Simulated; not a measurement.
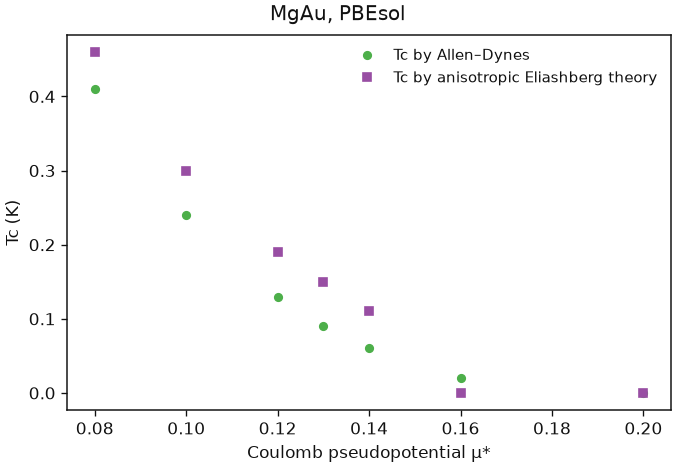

Plotted: Tc by Allen–Dynes and Tc by anisotropic Eliashberg theory against Coulomb pseudopotential μ* for MgAu, space group Pm-3m (No. 221).

Cell as given: a = 3.259 Å, b = 3.259 Å, c = 3.259 Å, α = 90.00°, β = 90.00°, γ = 90.00°; 2 atoms.

Computed with an electronic-structure code: superconducting transition temperature from harmonic electron-phonon coupling by linear response against the Coulomb pseudopotential at the given energy, zero where none is found over 0.1 K, no spin-orbit coupling; plane waves with PAW datasets, Γ-centred k mesh. Level: PBEsol.

wave cutoff 420 eV; k mesh 16×16×16; occupations Fermi–Dirac; smearing width 0.15 eV; pressure 0 GPa; phonon method linear response; q mesh 4×4×4; fine mesh 20×20×20; mu star energy 13.5 meV.

How does the Tc by Allen–Dynes vary with Coulomb pseudopotential μ*?

It falls from 0.41 K at Coulomb pseudopotential μ* 0.08 to 0.00 K at 0.20.

What does the Tc by anisotropic Eliashberg theory do across the range?

It falls from 0.46 K at Coulomb pseudopotential μ* 0.08 to 0.00 K at 0.20.

Note: metal sensitive to the k mesh.

The computed values:

| Coulomb pseudopotential μ* | Tc by Allen–Dynes (K) | Tc by anisotropic Eliashberg theory (K) |
| --- | --- | --- |
| 0.08 | 0.41 | 0.46 |
| 0.10 | 0.24 | 0.30 |
| 0.12 | 0.13 | 0.19 |
| 0.13 | 0.09 | 0.15 |
| 0.14 | 0.06 | 0.11 |
| 0.16 | 0.02 | 0.00 |
| 0.20 | 0.00 | 0.00 |

The PBEsol phonon run behind this took 30 min of wall time on 2 threads (processor not recorded). The program was a development build.
